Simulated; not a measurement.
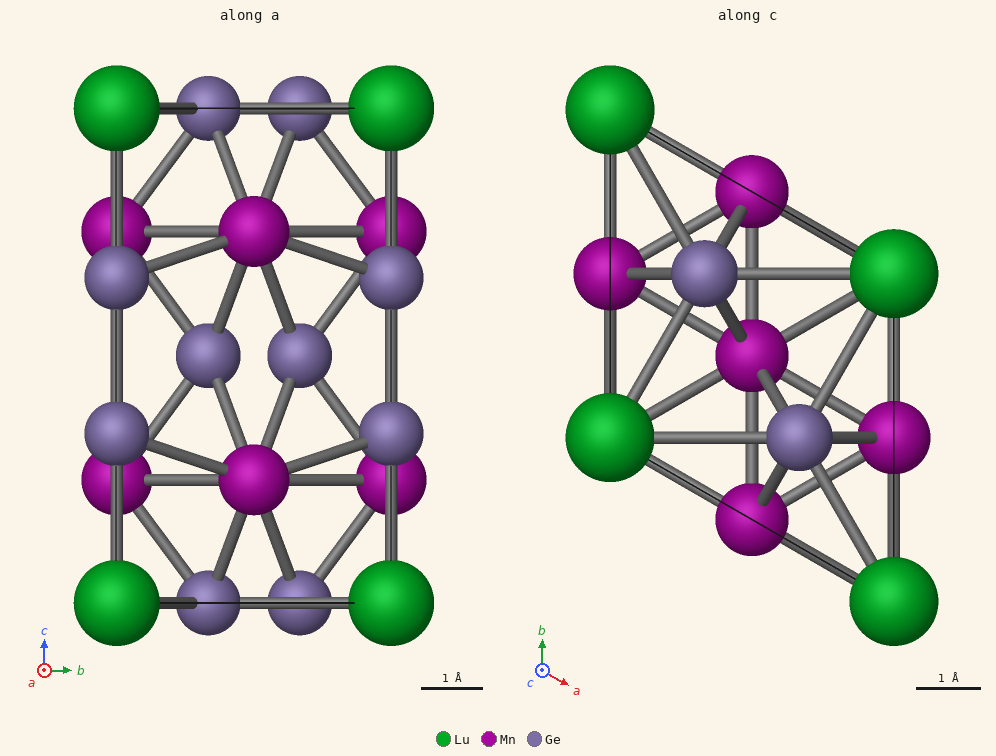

Crystal structure, ball-and-stick style, seen along the a axis and along the c axis. Atoms at the boundary of the conventional unit cell (the box) are drawn once for each face, edge or corner they touch.

LuMn₆Ge₆, space group P6/mmm (No. 191), a = 5.20 Å, b = 5.20 Å, c = 8.12 Å, α = 90.00°, β = 90.00°, γ = 120.00°.

Results below were computed with DFT, PAW plane waves, PBE; the settings were wavefunction cutoff 420 eV, a 5×5×3 mesh of k-points, Fermi-Dirac smearing of 0.1 eV, collinear spins. The state is ferromagnetic, in a cell of 13 atoms.

> What is the electronic character?

No gap: in this calculation bands cross the Fermi level.

> What pressure does the calculation give for this cell?

The computed pressure is -2.2 GPa (stretched: it would shrink). The stress isn't hydrostatic: its largest component is 3.1 GPa in size.

Note that this is a structure as deposited in the Crystallography Open Database, and that it hasn't been relaxed. It went into a calculation with the program.

Timing: the run behind this (13 atoms in its input) took 2.4 min on 2 threads (processor not recorded). The program was a development build.
